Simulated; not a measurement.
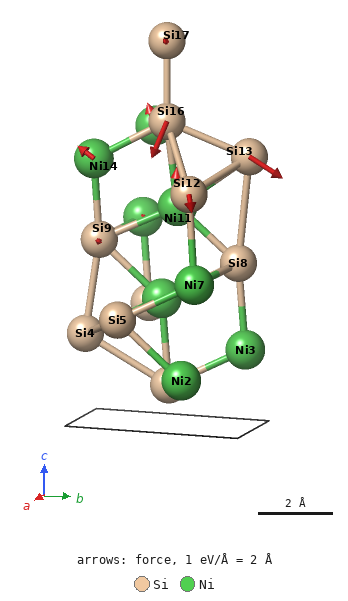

Starting geometry of a slab of composition Si9Ni8 (cut from the Pmmn phase) with the computed forces as red arrows. The picture is a ball-and-stick view of the cell of the calculation, outlined in the plane, without the vacuum (origin shifted), seen slightly off an axis.

Case: Si put at a top Si site. The slab is the (1 1 1) face of SiNi with Si on it. 8 atoms are held fixed.

All numbers below come from DFT PBE, scalar-relativistic, plane waves, PAW. Set-up: plane-wave cutoff 420 eV; k-point mesh 7 × 6 × 1; occupations gaussian; smearing width 0.1 eV; no spin polarisation; dipole correction; atoms relaxed in a fixed cell; force threshold 0.03 eV/Å; at most 70 steps.

What follows when this structure is relaxed?

Answer. It isn't relaxed: the largest force vector, on Si atoms, is 0.55 eV/Å. The final displacements have little in common with the starting forces (cosine between the two patterns 0.11). The energy falls by 1.862 eV per cell of the calculation in 20 accepted moves (21 points after the start). Largest force component left free by the constraints: 0.55 eV/Å at the start, 0.015 eV/Å at the end. The line search rejected the trial step at point 19 of the run, counted from 0. The atom that moves furthest is a Si atom (3.39 Å at 68° to the normal (−c side)). Largest moves by element: Si 3.39 Å, Ni 0.17 Å. The lattice vectors keep their values. Among the contacts that change: Si–Si 6.037 → 2.521 Å, Si–Si 4.946 → 2.442 Å, Ni–Si 3.873 → 2.410 Å, Si–Si 2.220 → 3.375 Å. New near contacts form, among them: Si–Si (6.04 → 2.52 Å). Near contacts open, among them: Si–Si (2.22 → 3.38 Å). Bond angles that change, for instance: Si–Ni–Si 125.5° → 114.0°, Si–Ni–Si 167.7° → 178.0°, Si–Ni–Si 100.3° → 90.1°. Cost: 25 min on 4 threads of Arm Neoverse V1, on a shared host, peak memory 2.2 GiB.

Limits of the set-up: the periodic images lie only 4.5 Å apart, so the values are limited by the cell's size; an element that often carries a moment was run without spin polarisation.
